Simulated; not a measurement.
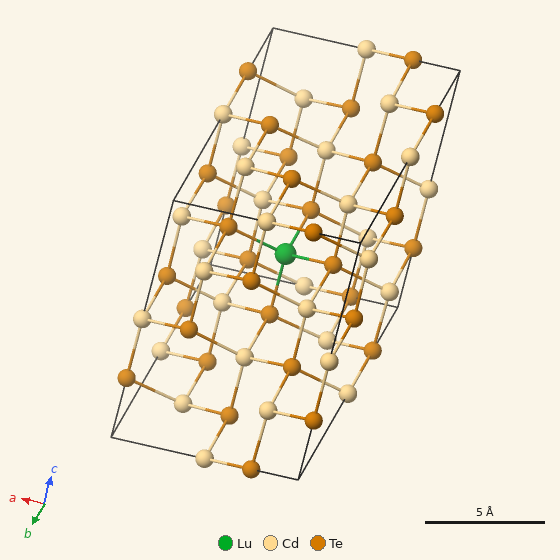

We look at a ball-and-stick model of the crystal from a general direction. Thin lines show the supercell, with boundary atoms drawn in all their periodic places. The host is CdTe, in a cell of 32 sites, and the cell carries a charge of +1.

**Where does the cell differ from the host, and how?**

Lutetium on a cadmium site (a substitutional impurity). It is bonded to four Te in a tetrahedral arrangement at about 2.9 Å.

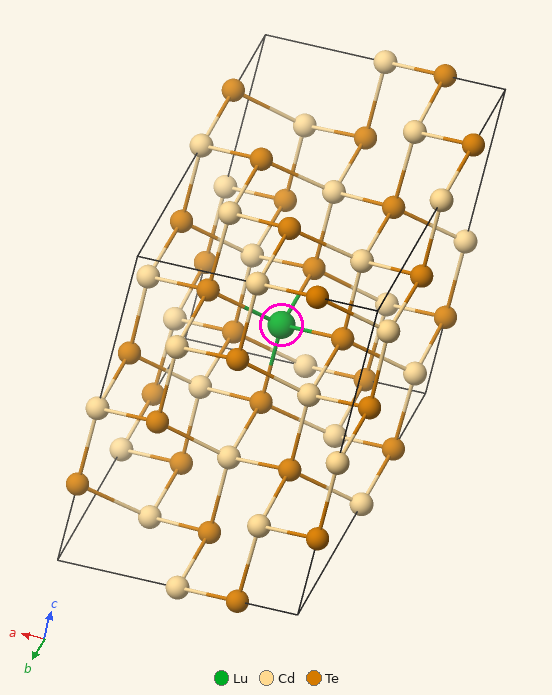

The same cell with a ring at the defect's site.

The atoms were relaxed in the host's cell with DFT PBE, scalar-relativistic, plane waves, PAW.

Run time: the PBE relaxation behind this (32 atoms in its input) took 1.7 min of wall time on 8 threads of Arm Neoverse V1, with a peak memory of 3.9 GiB. The machine was shared, and the program was a development build.
